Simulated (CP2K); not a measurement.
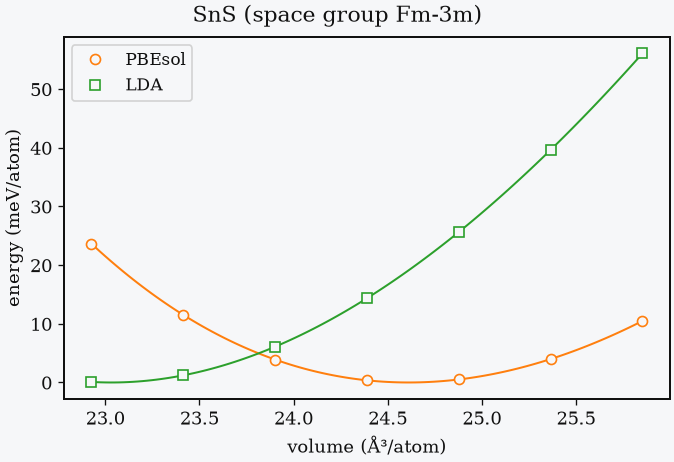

The figure shows the energy against volume, with one curve for each functional, for SnS (space group Fm-3m).

Computed with CP2K 2026.2: DFT in Gaussian orbitals with a plane-wave density, no spin polarisation; energies at scaled volumes of the given cell, shape and fractions fixed, counted from the fit's minimum, third-order Birch-Murnaghan fit. All runs: no spin polarisation.

- k mesh: 8×8×8
- occupations: Fermi–Dirac
- density cutoff: 6123 eV

Settings that differ: PBEsol: potentials GTH-PBE-with-UZH-TZVP-basis, smearing width 0.05 eV; LDA: potentials GTH-PADE-with-UZH-TZVP-basis, smearing width 0.1 eV.

### Order the curves by fitted equilibrium volume, smallest first.

LDA 23.032, PBEsol 24.611 Å³/atom.

### Order the curves by fitted bulk modulus, smallest first.

PBEsol 58.3, LDA 63.4 GPa.

Wall times with 2 atoms in the input: LDA equation of state, 1.8 min; PBEsol equation of state, 1.8 min. They ran on one thread of Arm Neoverse V1. Each time covers all that its run computed. The hosts were shared with other jobs, which can slow a run.
